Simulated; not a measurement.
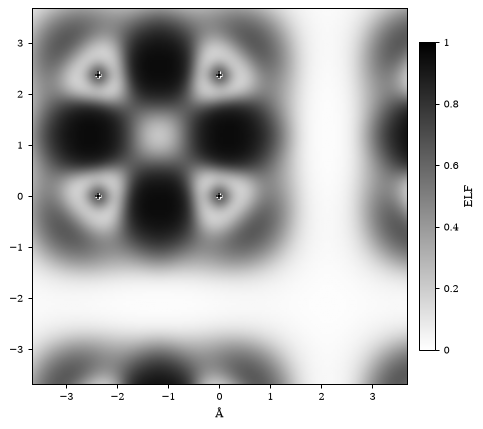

The electron localisation function on a plane through atoms (crosses mark nuclei in the plane).

Theory: Kohn-Sham DFT of a periodic cell, r2SCAN, built-in PAW.

Candidates:
A. ZrTiN$_{2}$, a = 3.20 Å, b = 3.20 Å, c = 4.52 Å, α = 90.00°, β = 90.00°, γ = 90.00°. Space group P4/mmm; a cell that goes back to a database of computed crystals (as listed there, or changed since), not necessarily the ambient phase; computed pressure about −14 GPa in this cell.
B. InP, a = 4.08 Å, b = 4.08 Å, c = 6.70 Å, α = 90.00°, β = 90.00°, γ = 120.00°. Space group P6₃mc; a cell that goes back to a database of computed crystals (as listed there, or changed since), not necessarily the ambient phase; computed pressure about 5 GPa in this cell.
C. Si, a = 6.65 Å, b = 6.65 Å, c = 3.84 Å, α = 90.00°, β = 90.00°, γ = 90.00°. Space group I4/mmm; a cell that goes back to a database of computed crystals (as listed there, or changed since), not necessarily the ambient phase.

Q: Which system is this?

A: Candidate C: Si on the (001) plane of the conventional cell, which holds Si.

Run times: 3 timed runs behind this (r2SCAN single point; inputs of 4 atoms) took 6.2 to 11 s of wall time each, on 1 to 2 threads of various Arm Neoverse and Intel Xeon processors. The hosts were shared with other jobs. The program was a development build.
